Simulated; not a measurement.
## Electronic structure of LiFePO$_{4}$ in real space

Input

```
crystal:
  lattice:
    - [2.7231939307, -4.0303149129, 0.0]
    - [2.7231939307, 4.0303149129, 0.0]
    - [0.0, 0.0, 5.7704590092]
  atoms:
    - { symbol: Li, position: [0.3376930237, 0.6623069763, 0.25] }
    - { symbol: Li, position: [0.6623069763, 0.3376930237, 0.75] }
    - { symbol: Fe, position: [0.0, 0.0, 0.0], spin: 3.71 }
    - { symbol: Fe, position: [0.0, 0.0, 0.5], spin: 3.71 }
    - { symbol: P, position: [0.6470699466, 0.3529300534, 0.25] }
    - { symbol: P, position: [0.3529300534, 0.6470699466, 0.75] }
    - { symbol: O, position: [0.7495553312, 0.6942616109, 0.25] }
    - { symbol: O, position: [0.2504446688, 0.3057383891, 0.75] }
    - { symbol: O, position: [0.6942616109, 0.7495553312, 0.75] }
    - { symbol: O, position: [0.3057383891, 0.2504446688, 0.25] }
    - { symbol: O, position: [0.7540713417, 0.2459286583, 0.0352496937] }
    - { symbol: O, position: [0.2459286583, 0.7540713417, 0.5352496937] }
    - { symbol: O, position: [0.2459286583, 0.7540713417, 0.9647503063] }
    - { symbol: O, position: [0.7540713417, 0.2459286583, 0.4647503063] }
basis:
  ecutwfc: 420
kpoints:
  mp_grid: { grid: [8, 8, 6] }
hamiltonian:
  xc: pbe
scf:
  occupations: { method: gaussian, width: 0.1 }
output:
  forces: true
  stress: true
  eigenvalues: true
  populations: true
  write_density: true
  write_potential: true
  elf: true
  volumetric_format: npy
magnetization:
  spin_polarized: true
relax:
  adjacent_minimum: "off"
  f_tol: 0.01
  max_steps: 30
  cell: { stress_tol: 0.1, fix: [volume] }
```

Command:

```sh
dft run input.yaml --threads 4 --pin off --max-ram 10240MiB --backend cpu --events-out ev --progress --plain --runs-dir out
```

Below, planes, directions and counts refer to the conventional cell (a = 5.45 Å, b = 8.07 Å, c = 5.76 Å, α = 90.00°, β = 90.00°, γ = 90.00°).

The fields are those of the relaxed geometry.

Space group Cmcm; changed on purpose from its base cell (volume × 0.88, shape and atoms relaxed); computed pressure about 19 GPa in this cell; spin-polarised.

Method: DFT PBE, scalar-relativistic, plane waves, PAW.

The density is the valence pseudo-density of a PAW calculation; it isn't the true density close to the nuclei.

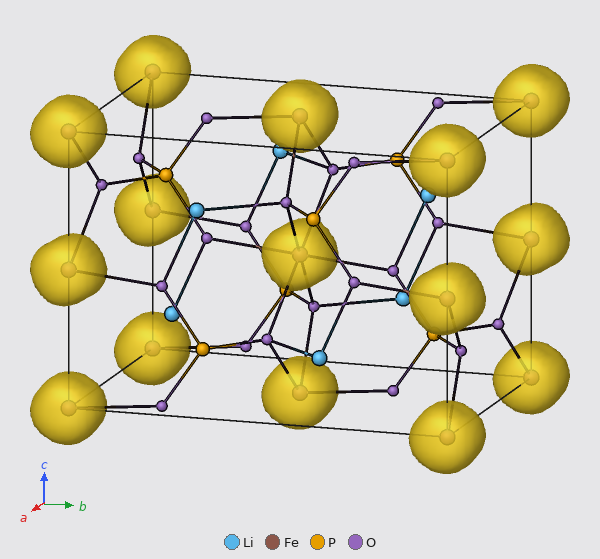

Figure 1. Isosurface of the magnetisation density (up minus down) at +0.4 e/Å³ (yellow), seen slightly off an axis. Sticks mark near contacts.

Question: Where is the spin, and how is it ordered?

Answer: The spin density sits on Fe: +3.3 μB (×4) in one cell of 28 atoms, with smaller moments on O (up to +0.08 μB): parallel moments (a ferromagnetic arrangement) in this solution. The cell of the calculation (14 atoms) carries 8.0 μB of net spin moment.

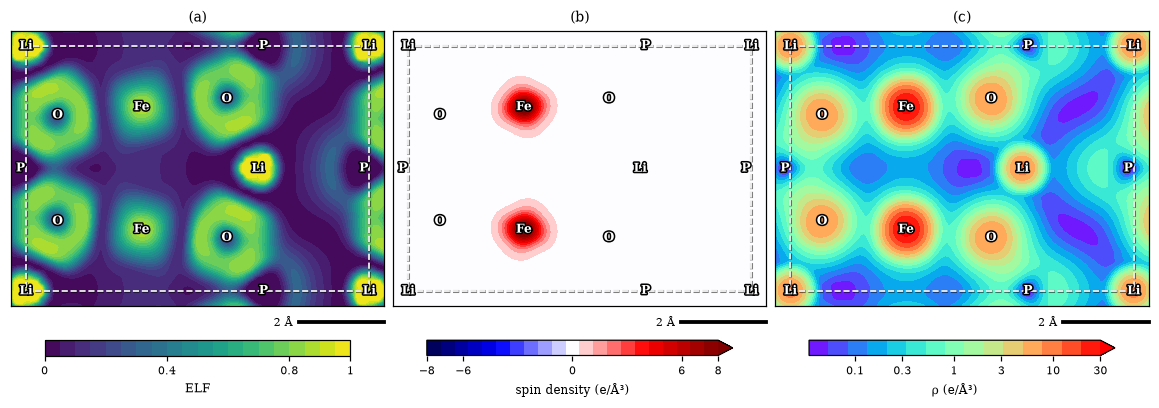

Figure 2. (a) ELF; (b) spin density (up minus down); (c) valence electron density on the (100) plane of the conventional cell.

Question: What does the map show?

Answer: The section cuts through Li, Fe, P and O sites. P–O (1.52 Å): the density is about 1.8 e/Å³ at the midpoint; the ELF peaks at about 0.85 between the atoms. Li–O (1.79 Å): the density is about 0.54 e/Å³ at the midpoint; the ELF peaks at about 0.90 in the valence shell of O, 0.7 Å from its nucleus, and is about 0.60 at the midpoint. Fe–O (2.00 Å): ρ is about 0.56 e/Å³ halfway; the ELF peaks at about 0.85 in the valence shell of O, 0.6 Å from its nucleus, and is about 0.15 at the midpoint: no localised pair shows between them. Between the atoms the lowest density in this plane is 0.04 e/Å³. The features right at Li and Fe lie inside the PAW spheres, where the map follows smoothed inner orbitals and isn't to be read closely.

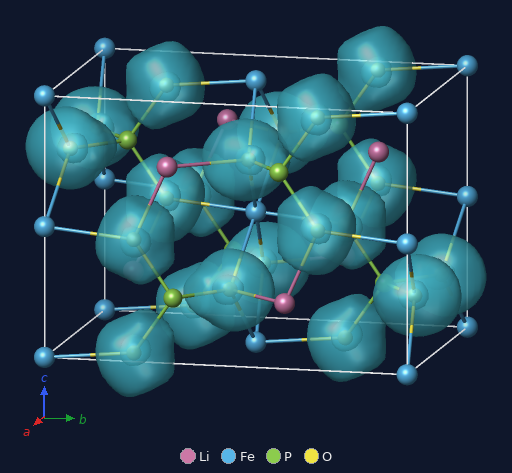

Figure 3. Isosurface of the electron localisation function at 0.65 (cyan), seen slightly off an axis. Only the valence region is drawn (cores and ρ < 0.01 e/Å³ removed). Sticks mark near contacts.

Question: Identify the bonds, lone pairs and shells in this picture.

Answer: At this value the surface marks out 16 regions on O in which the atom's valence shell and bonds are merged, counted in one cell of 28 atoms. Regions shared between cells count once.

Question: Does the calculation give a band gap?

Answer: It has no gap at the Fermi level in this calculation; for some compounds with open d or f shells that is a failure of the functional, or of the magnetic order tried, and not a property.

The PBE fixed-volume relaxation behind this (14 atoms in its input) took 2.8 min of wall time on 4 threads of Arm Neoverse V2, with a peak memory of 1.3 GiB. The host was shared, so the time is rough. The program was a development build.
